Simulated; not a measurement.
## Energy of Be along a shift of atoms along one path

System: Be (P2₁/m, 2 atoms in the cell).
Method: DFT LDA+D3(BJ), scalar-relativistic, plane waves, PAW, no spin polarisation.

The 7 runs differ only in the geometry, by a shift of atoms along one path in a fixed cell. The shift s is measured from run 4: Be2 moves along the Cartesian direction (0.00, 1.00, 0.00), and Be1 with it in fixed proportion. The structure derives from an entry of the Crystallography Open Database.

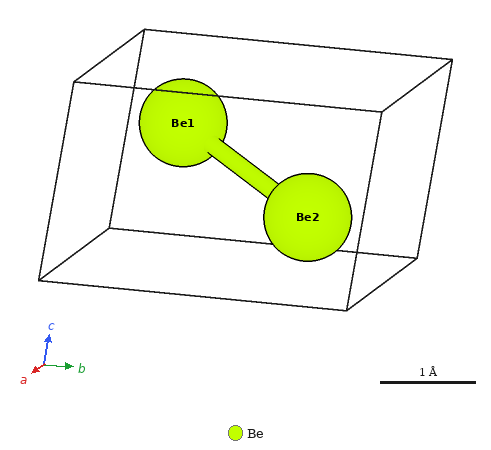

Figure 1. The structure of run 4 (ball-and-stick view of the cell of the calculation, set on other vectors, seen slightly off an axis; atoms are numbered from 1 in the order of the input).

**Input of run 4**
```yaml
crystal:
  lattice:
    - [2.1775662891, 0.0, 0.0]
    - [-1.0887831446, 1.8858277248, 0.0]
    - [0.0, 0.0, 3.4486688965]
  atoms:
    - { symbol: Be, position: [0.2923242488, 0.6666666667, 0.25] }
    - { symbol: Be, position: [0.7076757512, 0.3333333333, 0.75] }
basis:
  ecutwfc: 520.0
kpoints:
  mp_grid: { grid: [24, 24, 14] }
hamiltonian:
  xc: lda
  pseudopotentials: { kind: paw }
  dispersion: d3bj
scf:
  occupations: { method: gaussian, width: 0.15 }
output:
  forces: true
  stress: true
  eigenvalues: true
```

Command:
```bash
dft run input.yaml --threads 1 --pin off --max-ram 2048MiB --backend cpu --events-out ev --progress --plain --runs-dir out
```

Lattice vectors (Å) and fractional positions of run 4:
```
   2.177566    0.000000    0.000000
  -1.088783    1.885828    0.000000
   0.000000    0.000000    3.448669
Be  0.292324  0.666667  0.250000
Be  0.707676  0.333333  0.750000
```

Run 6 differs from it as follows:
```diff
-    - { symbol: Be, position: [0.2923242488, 0.6666666667, 0.25] }
-    - { symbol: Be, position: [0.7076757512, 0.3333333333, 0.75] }
+    - { symbol: Be, position: [0.2686476428, 0.6193134547, 0.25] }
+    - { symbol: Be, position: [0.7313523572, 0.3806865453, 0.75] }
```

**Results, with one run withheld**

| run | shift s of Be2 (Å) | free energy per atom, from the lowest run given (meV) | pressure (GPa) | force along the path (eV/Å) |
| --- | --- | --- | --- | --- |
| 1 | −0.1340 | 65.80 | 2.17 | 2.398 |
| 2 | −0.0893 | 23.13 | 1.23 | 1.423 |
| 3 | −0.0447 | 1.86 | 0.76 | 0.500 |
| 4 | 0.0000 | 0.00 | 0.72 | −0.309 |
| 5 | 0.0447 | 14.44 | 1.03 | −0.952 |
| 6 | 0.0893 | ? | ? | ? |
| 7 | 0.1340 | 75.60 | 2.37 | −1.653 |

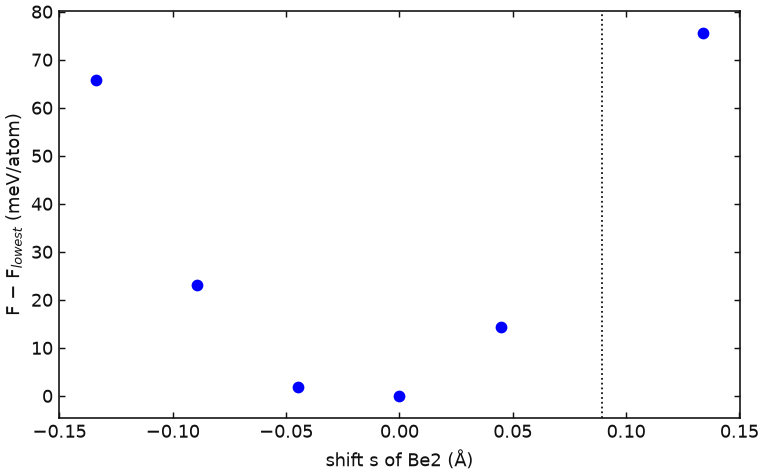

Figure 2. Free energy per atom of the runs given; the dotted line marks run 6.

Fit the runs given and predict run 6.

A cubic polynomial in the coordinate, fitted to the 6 runs given, misses them by at most 0.35 meV per atom. With x = s + 0.0149, it reads F = −1.0538 + 27.128 x + 4206.3 x² − 6241.7 x³ (meV per atom). At run 6 it gives 40.38 meV per atom, and the run itself gives 41.05. The slope of the fit gives a force −dF/ds of −1.401 eV/Å along the path (summed over the atoms that move), and the printed forces give −1.402 eV/Å. The fit has its minimum at s = −0.0181 Å. So low a polynomial doesn't follow these energies more closely.

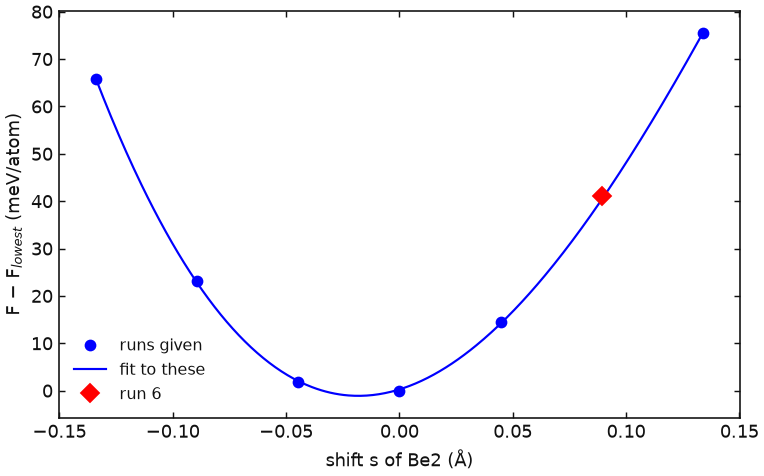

Figure 3. The fit and the withheld run.

**Output, shortened to warnings, some set-up lines, iterations and results (run 6)**
```
Warning: the engine holds no damping parameters fitted to this dispersion correction and functional, so the run takes those fitted to pbe (hamiltonian.dispersion, under Limitations)
Basis set: ecut = 520 eV, 379 PW (Γ)
Symmetry: 4 space group operations
k-points: 2320 of 8064
Initial density: superposition of atomic densities (neutral atoms: chi_scale 0, normalization atom), corrected by the library's trained network
[...]
SCF iter   1: F=—  HF=-177.091339 eV  |F-HF|=—  |Δ(HF+E_count)|=         —  Δρ=2.71e-3  dr2=6.34e-4  ethr=1.77e-3  ⟨swp⟩=5.3  Hψ=121039  notcnv=0
SCF iter   2: F=—  HF=-177.091004 eV  |F-HF|=—  |Δ(HF+E_count)|=   3.35e-4  Δρ=1.66e-3  dr2=2.44e-4  ethr=1.59e-5  ⟨swp⟩=1.2  Hψ=33044  notcnv=0
SCF iter   3: F=—  HF=-177.090874 eV  |F-HF|=—  |Δ(HF+E_count)|=   1.30e-4  Δρ=4.86e-5  dr2=9.58e-8  ethr=6.10e-6  ⟨swp⟩=1.0  Hψ=13915  notcnv=0
SCF iter   4: F=—  HF=-177.090873 eV  |F-HF|=—  |Δ(HF+E_count)|=   1.32e-6  Δρ=9.64e-6  dr2=8.05e-9  ethr=2.40e-9  ⟨swp⟩=2.0  Hψ=18572  notcnv=0
SCF iter   5: F=-177.090873 eV  HF=-177.090873 eV  |F-HF|=1.01e-11  |Δ(HF+E_count)|=   1.68e-9  Δρ=1.03e-6  dr2=8.10e-11  ethr=2.01e-10  ⟨swp⟩=1.0  Hψ=13915  notcnv=0
SCF iter   6: F=-177.090873 eV  HF=-177.090873 eV  |F-HF|=5.68e-14  |Δ(HF+E_count)|=  7.30e-12  Δρ=5.12e-8  dr2=1.58e-13  ethr=2.02e-12  ⟨swp⟩=1.0  Hψ=34947  notcnv=0
SCF 1 converged in 6 iterations: F = -177.090873 eV  dr2 = 1.58e-13
SCF converged after 6 iterations
Free energy (F): -177.090873 eV
Harris-Foulkes:  -177.090873 eV  (|F-HF|=5.68e-14)
Internal energy: -177.089082 eV  (E = F + TS)
E sigma→0 (E₀):  -177.089977 eV
Entropy (-TS):   -0.001790 eV (-0.895 meV/atom)
Fermi energy:    9.080815 eV
--- Per-component energies (eV) ---
  E_band       = 14.653043
  E_kinetic    = 45.580496
  E_local      = 5.627563  (includes V_loc(G=0)·N_el)
  E_nonlocal   = 9.952061
  E_hartree    = 0.088026
  E_xc         = -40.536959
  E_vxc        = -43.284555  (∫ρ·V_xc dr)
  E_paw        = -110.543784  (= ΣΔE_a)
  E_vpaw       = -3.398573  (= ΣTr[D̂ρ^β])
  E_aug_tail   = -0.000001  (compensation charges beyond the density's cutoff)
  E_ewald      = -86.520962
  E_disp       = -0.796097  (pairwise vdW)
  E_core_change = 0.060574  (= ΣΔE_core)
  E_smearing   = -0.001790  (= −TS)
  E_closure    = 0.000000  (closes the sum)
  Σ components = -177.090873   (vs F -177.090873, Δ=0.00e0)
--- Forces (eV/Å), atoms counted from 1 ---
  atom   1  Be     1.00368475     0.70124493     0.00000000
  atom   2  Be    -1.00368475    -0.70124493     0.00000000
  max |Σ_I F_I| component: 0.00e0 eV/Å
--- Stress (GPa, compression-positive) ---
        5.303329       4.819315       0.000000
        4.819315      -6.666654       0.000000
        0.000000       0.000000       6.207460
  P = ⅓ Tr σ = 1.6147 GPa (16.147 kbar)
```

Notes on the run: the dispersion correction has no parameters fitted for this combination and takes those fitted for PBE.

Cost: 7 timed runs behind this (LDA+D3(BJ) single point; inputs of 2 atoms) needed 27 to 29 s of wall time each (median 29 s), on one thread of Arm Neoverse N1. The hosts were shared, and the program was a development build.
